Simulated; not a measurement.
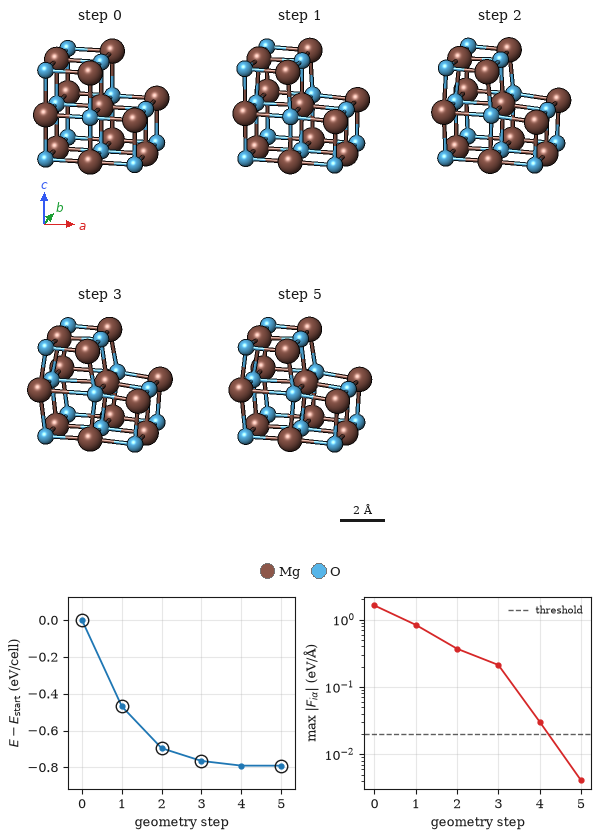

Frames of a constrained relaxation of a slab of composition MgO (cut from the Fm-3m phase), marked on the history of the run. The picture is a ball-and-stick view of the atoms within 4.2 Å of the atom that moves most (axes of the 1 × 2 repeat of the cell, outlined in the plane, without the vacuum (origin shifted)), seen slightly off an axis.

Case: stripe over 1 of 3 cells, two steps. 12 atoms are held fixed.

All numbers below come from DFT PBE, scalar-relativistic, plane waves, PAW.

Input
```yaml
crystal:
  lattice:
    - [12.7611135581, 0.0, 0.0]
    - [0.0, 4.2537045194, 0.0]
    - [0.0, 0.0, 18.380556779]
  atoms:
    - { symbol: Mg, position: [0.0, 0.0, 0.081607974] }
    - { symbol: O, position: [0.1666666667, 0.0, 0.081607974] }
    - { symbol: Mg, position: [0.0, 0.5, 0.1973200433] }
    - { symbol: O, position: [0.1666666667, 0.5, 0.1973200433] }
    - { symbol: Mg, position: [0.1666666667, 0.0, 0.1973200433] }
    - { symbol: O, position: [0.0, 0.0, 0.1973200433] }
    - { symbol: Mg, position: [0.1666666667, 0.5, 0.081607974] }
    - { symbol: O, position: [0.0, 0.5, 0.081607974] }
    - { symbol: Mg, position: [0.3333333333, 0.0, 0.081607974] }
    - { symbol: O, position: [0.5, 0.0, 0.081607974] }
    - { symbol: Mg, position: [0.3333333333, 0.5, 0.1973200433] }
    - { symbol: O, position: [0.5, 0.5, 0.1973200433] }
    - { symbol: Mg, position: [0.5, 0.0, 0.1973200433] }
    - { symbol: O, position: [0.3333333333, 0.0, 0.1973200433] }
    - { symbol: Mg, position: [0.5, 0.5, 0.081607974] }
    - { symbol: O, position: [0.3333333333, 0.5, 0.081607974] }
    - { symbol: Mg, position: [0.6666666667, 0.0, 0.081607974] }
    - { symbol: O, position: [0.8333333333, 0.0, 0.081607974] }
    - { symbol: Mg, position: [0.6666666667, 0.5, 0.1973200433] }
    - { symbol: O, position: [0.8333333333, 0.5, 0.1973200433] }
    - { symbol: Mg, position: [0.8333333333, 0.0, 0.1973200433] }
    - { symbol: O, position: [0.6666666667, 0.0, 0.1973200433] }
    - { symbol: Mg, position: [0.8333333333, 0.5, 0.081607974] }
    - { symbol: O, position: [0.6666666667, 0.5, 0.081607974] }
    - { symbol: Mg, position: [0.0, 0.0, 0.3130321126] }
    - { symbol: O, position: [0.1666666667, 0.0, 0.3130321126] }
    - { symbol: Mg, position: [0.1666666667, 0.5, 0.3130321126] }
    - { symbol: O, position: [0.0, 0.5, 0.3130321126] }
    - { symbol: Mg, position: [0.3333333333, 0.0, 0.3130321126] }
    - { symbol: O, position: [0.5, 0.0, 0.3130321126] }
    - { symbol: Mg, position: [0.5, 0.5, 0.3130321126] }
    - { symbol: O, position: [0.3333333333, 0.5, 0.3130321126] }
    - { symbol: Mg, position: [0.6666666667, 0.0, 0.3130321126] }
    - { symbol: O, position: [0.8333333333, 0.0, 0.3130321126] }
    - { symbol: Mg, position: [0.8333333333, 0.5, 0.3130321126] }
    - { symbol: O, position: [0.6666666667, 0.5, 0.3130321126] }
    - { symbol: Mg, position: [0.0, 0.5, 0.4287441819] }
    - { symbol: O, position: [0.1666666667, 0.5, 0.4287441819] }
    - { symbol: Mg, position: [0.1666666667, 0.0, 0.4287441819] }
    - { symbol: O, position: [0.0, 0.0, 0.4287441819] }
basis:
  ecutwfc: 420
kpoints:
  mp_grid: { grid: [2, 6, 1] }
hamiltonian:
  xc: pbe
scf:
  occupations: { method: gaussian, width: 0.05 }
output:
  forces: true
  eigenvalues: true
  populations: true
  write_density: true
  write_potential: true
  elf: true
  volumetric_format: npy
relax:
  adjacent_minimum: "off"
  f_tol: 0.02
  max_steps: 45
  constraints: [{ sites: [0, 1, 6, 7, 8, 9, 14, 15, 16, 17, 22, 23] }]
efield:
  axis: 3
  dipole_correction: true
  ramp_width: 0.04
```

Command:
```bash
dft run input.yaml --threads 4 --pin off --max-ram 11264MiB --backend cpu --events-out ev --progress --plain --runs-dir out
```

Describe the path.

Answer. After 5 geometry steps the energy has fallen by 0.791 eV per cell of the calculation. The largest force component left free by the constraints goes from 1.6 to 0.0041 eV/Å. The largest moves, 0.28 Å, are those of Mg25 and Mg27. Mg27 goes at 53° to the normal (+c side). Largest moves by element: Mg 0.28 Å, O 0.22 Å. The cell doesn't change. Near-neighbour distances that change, for instance: Mg25–O26 2.127 → 2.524 Å, Mg37–O38 2.127 → 1.970 Å, O4–Mg27 2.127 → 2.221 Å, O26–Mg39 2.127 → 2.045 Å. Bond angles that change, for instance: O32–Mg27–O38 90.0° → 102.6°, O4–Mg27–O38 180.0° → 167.5°, O28–Mg37–O38 90.0° → 100.7°. Cost: 3.3 min on 4 threads of Intel(R) Xeon(R) Platinum 8488C (Sapphire Rapids), on a shared host, peak memory 4 GiB. From step 0 to 1: Mg atoms move most (0.12 Å), energy −0.469 eV per cell of the calculation. From step 1 to 2: Mg and O atoms move most (0.08 Å), energy −0.227 eV per cell of the calculation. From step 2 to 3: Mg atoms move most (0.20 Å), energy −69.2 meV per cell of the calculation. From step 3 to 5: O atoms move most (0.07 Å), energy −25.7 meV per cell of the calculation.

```json
{"step": "0", "E − E(0), meV/atom": "0.00", "largest force component, eV/Å": "1.6231"}
{"step": "1", "E − E(0), meV/atom": "-11.73", "largest force component, eV/Å": "0.8370"}
{"step": "2", "E − E(0), meV/atom": "-17.40", "largest force component, eV/Å": "0.3697"}
{"step": "3", "E − E(0), meV/atom": "-19.13", "largest force component, eV/Å": "0.2123"}
{"step": "4", "E − E(0), meV/atom": "-19.77", "largest force component, eV/Å": "0.0304"}
{"step": "5", "E − E(0), meV/atom": "-19.77", "largest force component, eV/Å": "0.0041"}
```
